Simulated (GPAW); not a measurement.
# Si (I4/mmm) in GPAW: single point with PBE

Aim: the single point of Si with PBE.

Program: GPAW 26.7.0. These are calculated values, not measurements. Logs are shortened: lines on timing, memory, paths and dates and some standing lists are left out, and cuts for length are marked. The log counts tension as positive stress, the text compression.

### Step 1. The crystal as given

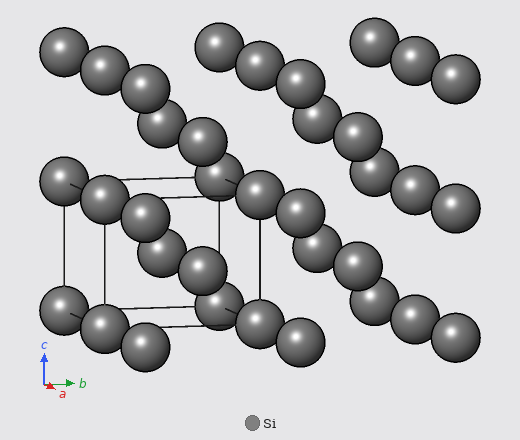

The structure, seen slightly off an axis (silicon grey).

This isn't the form of Si at room conditions, which is diamond.

### Step 2. Single point, PBE

File run.py:

```python
from ase.dft.bandgap import bandgap
from ase.io import read, write
from ase.units import GPa
from gpaw import GPAW, PW

atoms = read('Si.xyz')

calc = GPAW(mode=PW(450),
            xc='PBE',
            kpts={'size': (10, 10, 10), 'gamma': True},
            occupations={'name': 'fermi-dirac', 'width': 0.05},
            nbands=8,
            maxiter=120,
            txt='gpaw.txt')
atoms.calc = calc
energy = atoms.get_potential_energy()
forces = atoms.get_forces()
stress = atoms.get_stress()
calc.write('gs.gpw')
write('result.traj', atoms)
print(f'Energy: {energy:.6f} eV')
print('Forces (eV/A):')
print(forces.round(4))
print('Stress (GPa):', (stress / GPa).round(3))
print('Fermi level:', round(calc.get_fermi_level(), 4), 'eV')
print(f'Gap: {bandgap(calc)[0]:.4f} eV, direct: {bandgap(calc, direct=True)[0]:.4f} eV')
```

File Si.xyz:

```xyz
1
Lattice="-1.6269149300 1.6269149300 1.3203298500 1.6269149300 -1.6269149300 1.3203298500 1.6269149300 1.6269149300 -1.3203298500" Properties=species:S:1:pos:R:3 pbc="T T T"
Si     0.0000000000      0.0000000000      0.0000000000
```

Potentials or basis: GPAW PAW data sets (gpaw-data 1.2.1), pw.

Launch:

```sh
> OMP_NUM_THREADS=1 python run.py
```

gpaw.txt:

```text
__  _  _
 | _ |_)|_||  |
 |__||  | ||/\| - 26.7.0

Input parameters:
  mode=PW(ecut=450.00000000000006),
  kpts=MonkhorstPack(size=(10, 10, 10), gamma=True),
  maxiter=120,
  nbands=8,
  occupations=Occupations(name='fermi-dirac', width=0.05),
  xc=XC(name='PBE')

Diagonalizing LCAO Hamiltonian
Converting LCAO to pw mode

       Si

Atoms  # Å, Bohr magnetons
|   | symbol |        x |        y |        z |    initial magnetic moments |
|---|--------|----------|----------|----------|-----------------------------|
| 0 |     Si | 0.000000 | 0.000000 | 0.000000 | ( 0.0000,  0.0000,  0.0000) |

Unit cell  # Å
| periodic |         x |         y |         z |  lengths |     angles |
|----------|-----------|-----------|-----------|----------|------------|
|      yes | -1.626915 |  1.626915 |  1.320330 | 2.652730 | 104.343234 |
|      yes |  1.626915 | -1.626915 |  1.320330 | 2.652730 | 104.343234 |
|      yes |  1.626915 |  1.626915 | -1.320330 | 2.652730 | 120.300802 |

Number of symmetries: 16
Symmetry operations  # r_c * U_cc + t_c -> r_c
|    | kind |            matrix            |
|----|------|------------------------------|
|  0 |  σ   |  1, 1, 1,  0, 0,-1,  0,-1, 0 |
|  1 |  C4  |  1, 1, 1,  0, 0,-1, -1, 0, 0 |
|  2 |  E   |  1, 0, 0,  0, 1, 0,  0, 0, 1 |
|  3 |  σ   |  1, 0, 0,  0, 1, 0, -1,-1,-1 |
|  4 |  σ   |  0, 1, 0,  1, 0, 0,  0, 0, 1 |
|  5 |  C2  |  0, 1, 0,  1, 0, 0, -1,-1,-1 |
|  6 |  C2  |  0, 0, 1, -1,-1,-1,  1, 0, 0 |
|  7 |  S4  |  0, 0, 1, -1,-1,-1,  0, 1, 0 |
|  8 |  C4  |  0, 0,-1,  1, 1, 1,  0,-1, 0 |
|  9 |  σ   |  0, 0,-1,  1, 1, 1, -1, 0, 0 |
| 10 |  σ   |  0,-1, 0, -1, 0, 0,  1, 1, 1 |
| 11 |  C2  |  0,-1, 0, -1, 0, 0,  0, 0,-1 |
| 12 |  C2  | -1, 0, 0,  0,-1, 0,  1, 1, 1 |
| 13 |  i   | -1, 0, 0,  0,-1, 0,  0, 0,-1 |
| 14 |  S4  | -1,-1,-1,  0, 0, 1,  1, 0, 0 |
| 15 |  C2  | -1,-1,-1,  0, 0, 1,  0, 1, 0 |

BZ-sampling:
  Number of BZ points: 1000
  Number of IBZ points: 102

  Monkhorst-Pack size: [10, 10, 10]
  Monkhorst-Pack shift: [0.05, 0.05, 0.05]

K-points  # in reciprocal-cell coordinates
|     |                                coordinates |     weight |
|-----|--------------------------------------------|------------|
|   0 | (  0.00000000,   0.00000000,   0.00000000) | 0.00100000 |
|   1 | (  0.10000000,  -0.10000000,   0.00000000) | 0.00400000 |
|   2 | (  0.10000000,  -0.10000000,   0.10000000) | 0.00400000 |
|   3 | (  0.10000000,   0.00000000,   0.00000000) | 0.00800000 |
|   4 | (  0.10000000,   0.10000000,  -0.10000000) | 0.00200000 |
|   5 | (  0.20000000,  -0.20000000,   0.00000000) | 0.00400000 |
|   6 | (  0.20000000,  -0.20000000,   0.10000000) | 0.00800000 |
|   7 | (  0.20000000,  -0.20000000,   0.20000000) | 0.00400000 |
|   8 | (  0.20000000,  -0.10000000,   0.00000000) | 0.01600000 |
|   9 | (  0.20000000,  -0.10000000,   0.10000000) | 0.00800000 |
| ... |                                            |            |
| 101 | (  0.50000000,   0.50000000,   0.50000000) | 0.00100000 |

Plane wave coefficients: 312
Cutoff: 450.00000000000006 eV

Spin-components: 1 (collinear spins)
Bands:           8
Projectors:      5
Spin-degeneracy: 2
Datatype:        complex128

Parallelization:
  kpt:    1
  domain: 1
  band:   1

Density:
  Valence electrons: 4.0
  Components: 1
  Grid points: [14 14 14]
  Charge: 0.0  # |e|

Potential:
  Grid points: [14 14 14]

species:
  Si:
    name:    Silicon
    Z:       14.0
    valence: 4
    core:    10
    charge:  0.0  # [|e|]
    compensation charges:
      type: gauss
      rc: 0.33  # [Å]
      lmax: 2
    cutoffs:
      filter: 1.86  # [Å]
      core: 2.06  # [Å]
    projectors
    | kind |    occ | energy [eV] | rcut [Å] |
    |------|--------|-------------|----------|
    |   3s |  2.000 |     -10.812 |    1.058 |
    |   3p |  2.000 |      -4.081 |    1.058 |
    |    s |        |      16.399 |    1.058 |
    |    p |        |      23.130 |    1.058 |
    |    d |        |       0.000 |    1.058 |

    Using partial waves for Si as LCAO basis

Reference energy: -7886.344250  # eV

eigensolver:
  PPCG
  Converge bands: occupied
  niter=2

density mixing:
  MSR1-Mixer
  Pratt-step length: 0.05
  Maximum mixing coefficient: 0.75
  Old densities: 10
  SVD Regularization: 0.005
  Good broyden scale: 1.0
  Trust region scale: 1.0
  Backstep threshold: 4.0
  History deletion threshold: 6.0
  Fourier metric: weight=20.0, sigma=0.015

occupation numbers:
  Fermi-Dirac:
    width: 0.0500  # eV

poisson solver:
  ecut: 3600.0000000000005  # eV

xc functional:
  name: PBE with 2 nearest neighbor stencil

convergence criteria:
- Maximum [total energy] change in last 3 cyles: 0.0005 eV / valence electron
- Maximum integral of absolute [dens]ity change: 0.0001 electrons / valence electron
- Maximum integral of absolute [eigenst]ate change: 4e-08 eV^2 / valence electron
maximum number of iterations: 120

SCF iterations
|iter     | |      energy | eigst |  dens |
|---------|-|-------------|-------|-------|
|iter:   1| |   -4.912998 | +0.04 |       |
|iter:   2| |   -4.914409 | -3.17 | -1.19 |
|iter:   3| |   -4.918965 | -3.47 | -1.21 |
|iter:   4| |   -4.919612 | -4.19 | -1.74 |
|iter:   5| |   -4.919620c| -6.12 | -2.79 |
|iter:   6| |   -4.919621c| -7.10 | -3.31 |
|iter:   7| |   -4.919621c| -8.32c| -4.53c|

Converged in 7 steps
Energy contributions relative to reference atoms: (reference = -7886.344250)

Energy contributions:
  Kinetic:           5.127381
  Coulomb:          -3.182291
  Zero:             -0.023150
  External:          0.000000
  Xc:               -6.839600
  Entropy:          -0.003922
  Spinorbit:         0.000000
  ----------------------------
  Free energy:      -4.921581
  Extrapolated:     -4.919621

dipole moment: (-3.551348, -3.551348, -2.882112)  # |e|*Ang

Fermi level: 9.814
Eigenvalues  # (at kpt = [0.000, 0.000, 0.000])
| band index |      eig [eV] | occ [0-2] |
|------------|---------------|-----------|
|          0 |        -4.901 |     2.000 |
|          1 |        19.430 |     0.000 |
|          2 |        20.040 |     0.000 |
|          3 |        20.040 |     0.000 |
|          4 |        22.872 |     0.000 |
|          5 |        23.800 |     0.000 |
|          6 |        25.140 |     0.000 |
|          7 |        25.140 |     0.000 |

No gap
No difference between direct/indirect transitions

Forces  # eV/Ang
|       x |       y |        z |
|---------|---------|----------|
| 0.00000 | 0.00000 | -0.00000 |  # Si   0

Stress tensor  # eV/Ang^3
|         x |         y |         z |
|-----------|-----------|-----------|
| -0.030612 |  0.000000 | -0.000000 |
|  0.000000 | -0.030612 |  0.000000 |
| -0.000000 |  0.000000 | -0.021220 |

# Writing to gs.gpw (mode='')
```

Wall time 3.9 s (1 thread of Intel Xeon 6975P-C (Granite Rapids), shared host); peak memory 0.12 GiB.

Results:

```yaml
Free_energy: -4.9216 eV
Pressure: 4.4 GPa
Band_gap_on_the_k_mesh: none (metal or under the smearing width)
```

Levels at points of the mesh, in eV from the Fermi level:
```
           k point  band 1  band 2  band 3  band 4  band 5
(0.00, 0.00, 0.00)  -14.71    9.62   10.23   10.23   13.06
(0.50, 0.00, 0.50)   -6.43   -6.04    4.87    6.34    6.67
(0.50, 0.50, 0.00)   -8.51   -7.38    9.14   11.53   11.83
(0.50, 0.50, 0.50)   -2.36   -2.36   -1.42    1.20    4.25
```

Caveat: the cutoff is short for stress and forces, so pressures can be off by a GPa or more.
